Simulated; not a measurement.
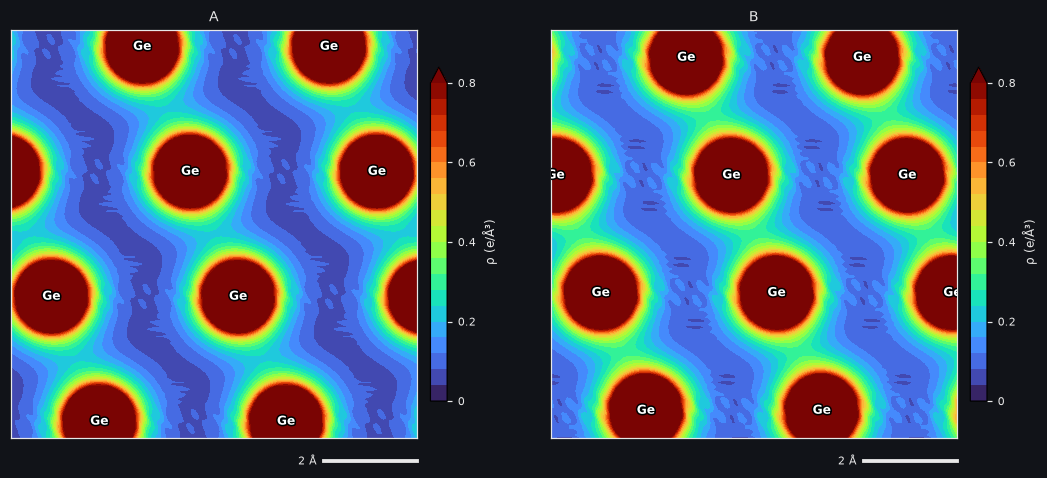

Ge. The valence electron density of two cells that differ in size, on the (11̄0) plane of each (indices in the axes of the calculation cell), at one length scale and on one colour scale: A has 20.2 Å³ an atom and B 16.9.

Space group I4₁/amd; a cell that goes back to a database of computed crystals (as listed there, or changed since), not necessarily the ambient phase.

Level of theory: DFT r2SCAN, scalar-relativistic, plane waves, PAW.

The larger cell:

```cif
data_structure
_symmetry_space_group_name_H-M 'P 1'
_symmetry_Int_Tables_number 1
_cell_length_a 4.0168
_cell_length_b 4.0168
_cell_length_c 4.0168
_cell_angle_alpha 97.377
_cell_angle_beta 97.377
_cell_angle_gamma 138.005
_cell_volume 40.48
loop_
_atom_site_label
_atom_site_type_symbol
_atom_site_fract_x
_atom_site_fract_y
_atom_site_fract_z
_atom_site_occupancy
Ge1 Ge 0.25000 0.75000 0.50000 1
Ge2 Ge 0.50000 0.50000 0.00000 1
```

The smaller cell: a = 3.783 Å, b = 3.783 Å, c = 3.783 Å, α = 97.38°, β = 97.38°, γ = 138.01°.

What does the compression do to the bonding and the properties?

From the larger cell to the smaller, one Ge–Ge contact goes from 2.88 to 2.71 Å, and the density at its midpoint from 0.24 to 0.31 e/Å³; the pressure goes from −5 to 10 GPa.

Of two timed runs behind this (r2SCAN single point; inputs of 2 atoms), the shorter needed 26 s of wall time and the longer 28 s, on one thread of Intel Xeon 6975P-C (Granite Rapids). Launch command: `dft run input.yaml --threads 1 --pin off --max-ram 2560MiB --backend cpu --events-out ev --progress --plain --runs-dir out`. The hosts were shared with other jobs. The program was a development build.
